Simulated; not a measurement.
Given this structure:

```cif
data_structure
_symmetry_space_group_name_H-M 'P 1'
_symmetry_Int_Tables_number 1
_cell_length_a 5.1991
_cell_length_b 3.0017
_cell_length_c 6.0215
_cell_angle_alpha 90.000
_cell_angle_beta 106.727
_cell_angle_gamma 90.000
_cell_volume 90.00
loop_
_atom_site_label
_atom_site_type_symbol
_atom_site_fract_x
_atom_site_fract_y
_atom_site_fract_z
_atom_site_occupancy
Al1 Al 0.19294 0.00000 0.57882 1
Al2 Al 0.69326 0.00000 0.07978 1
O1 O 0.02817 0.00000 0.08452 1
O2 O 0.02442 0.50000 0.74637 1
O3 O 0.80651 0.00000 0.41952 1
Al3 Al 0.69294 0.50000 0.57882 1
Al4 Al 0.19326 0.50000 0.07978 1
O4 O 0.52817 0.50000 0.08452 1
O5 O 0.52442 0.00000 0.74637 1
O6 O 0.30651 0.50000 0.41952 1
```

Question: Characterise the structure given above.

Answer: The formula is Al₂O₃. Space group: Cm (No. 8). Lattice: base-centred monoclinic. The cell comprises 2 formula units: 4 Al, 6 O.

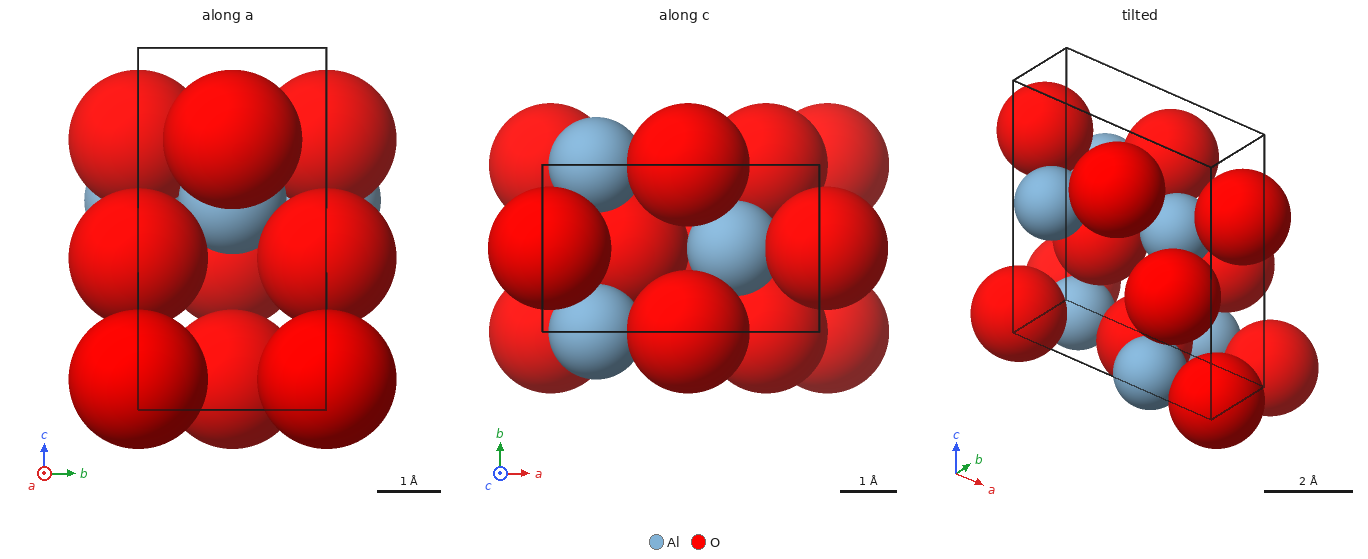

Shown here is a space-filling view of the crystal, taken along the a axis, along the c axis and slightly off an axis. The conventional unit cell is drawn as a box. Colours: aluminium light blue, oxygen red.

The model was built from a structure listed in the Materials Project. The cell was then strained or its atoms displaced on purpose. It was run through an electronic-structure code as a DFT input.

At this level of theory the cell isn't at rest (force components up to 3.3 eV/Å), so its distances can differ from those at equilibrium, the more so the softer the solid.

The LDA single point behind this (5 atoms in its input) needed 30 s on one thread of Intel Xeon at 2.7 GHz, with a peak memory of 0.51 GiB. The command was `dft run input.yaml --threads 1 --pin off --max-ram 2560MiB --backend cpu --events-out ev --progress --plain --runs-dir out`. The host was shared with other jobs. The program was a development build.
